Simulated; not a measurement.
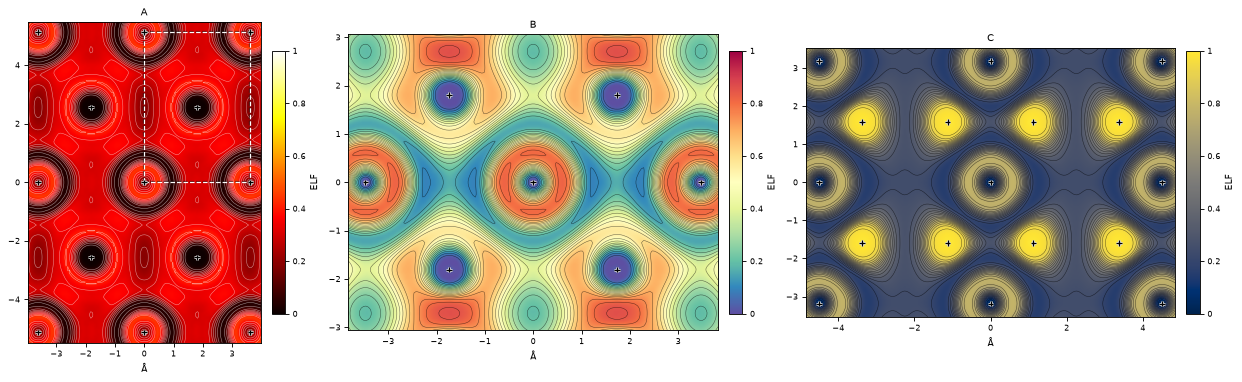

The electron localisation function of 3 systems, each on a plane through atoms (crosses mark nuclei in the plane).

These are results of an electronic-structure code, DFT, PBEsol, PAW with the program's default frozen-core files, scalar-relativistic; relaxation of cell and atoms, not measurements.

System 1: NbH$_{2}$, the (011) plane of the conventional cell. Space group Fm-3m; computed without spin polarisation.

```
Nb H
1.0
     4.50314    0.00000    0.00000
     0.00000    4.50314    0.00000
     0.00000    0.00000    4.50314
Nb H
4 8
Cartesian
  0.0000 0.0000 0.0000
  2.2516 2.2516 0.0000
  2.2516 0.0000 2.2516
  0.0000 2.2516 2.2516
  1.1258 1.1258 1.1258
  3.3774 3.3774 1.1258
  3.3774 1.1258 3.3774
  1.1258 3.3774 3.3774
  3.3774 1.1258 1.1258
  1.1258 3.3774 1.1258
  1.1258 1.1258 3.3774
  3.3774 3.3774 3.3774
```

System 2: ZrB$_{2}$, the (110) plane of the conventional cell. Space group P6/mmm; computed pressure about 7 GPa in this cell.

```
Zr B
1.0
     3.12894    0.00000    0.00000
    -1.56447    2.70974    0.00000
     0.00000    0.00000    3.47204
Zr B
1 2
Cartesian
  0.0000 0.0000 0.0000
  0.0000 1.8065 1.7360
  1.5645 0.9032 1.7360
```

System 3: MgTl, the (101) plane of the conventional cell. Space group Pm-3m; computed without spin polarisation.

> Match each panel to its system.

Panel A is system 3, MgTl: the plane holds Mg and Tl. Mg–Tl (3.14 Å): the ELF is about 0.35 at the midpoint. Panel B is system 2, ZrB$_{2}$: the plane holds Zr and B. Zr–B (2.51 Å): the ELF peaks at about 0.60 in the valence shell of B, 0.8 Å from its nucleus, and is about 0.15 at the midpoint. Panel C is system 1, NbH$_{2}$: the plane holds Nb and H. Nb–H (1.95 Å): the ELF climbs to about 1 towards the hydrogen.

Cost: 3 timed runs behind this (PBEsol relaxation; inputs of 2 to 3 atoms) took 11 to 21 s of wall time each, on one thread of Arm Neoverse V1 or Intel Xeon Platinum 8488C (Sapphire Rapids). Launch command: `dft run input.yaml --threads 1 --pin off --max-ram 3072MiB --backend cpu --events-out ev --progress --plain --runs-dir out`. The hosts were shared, so the times are rough. The program was a development build.
